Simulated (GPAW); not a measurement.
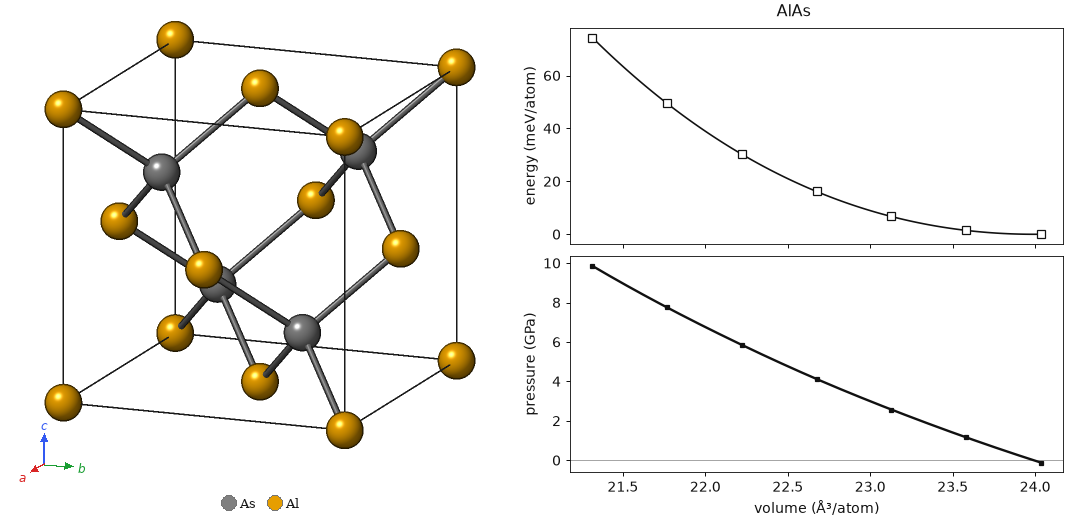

The plot gives the computed energy and pressure against volume for AlAs, space group F-43m (No. 216). The conventional cell is drawn beside the plot.

Cell as given: a = 4.003 Å, b = 4.003 Å, c = 4.003 Å, α = 60.00°, β = 60.00°, γ = 60.00°; 2 atoms.

Computed with GPAW 26.7.0: PAW DFT in plane waves, on a grid or in atomic orbitals, no spin polarisation; energies at scaled volumes of the given cell, shape and fractions fixed, counted from the fit's minimum, third-order Birch-Murnaghan fit. Level: revPBE.

```tsv
setting	value
k mesh	8×8×8
occupations	Fermi–Dirac
smearing width	0.05 eV
potentials	GPAW PAW data sets (gpaw data 1.2.1)
wave cutoff	600 eV
program settings	basis pw
```

**Give the fitted equation-of-state parameters.**

A third-order Birch–Murnaghan fit gives V0 = 23.99 Å³/atom, B0 = 64.8 GPa and B′ = 4.2.

**Read off the course of the pressure.**

It falls from 9.86 GPa at volume 21.31 Å³/atom to −0.12 GPa at 24.04 Å³/atom, and changes sign near 23.99 Å³/atom.

Limits of the calculation: the fit and the printed pressures don't fully agree, or the minimum lies near the end of the range.

The revPBE equation of state behind this (2 atoms in its input) took 72 s of wall time on one thread of Arm Neoverse V1. The host was shared with other jobs, which can slow a run.
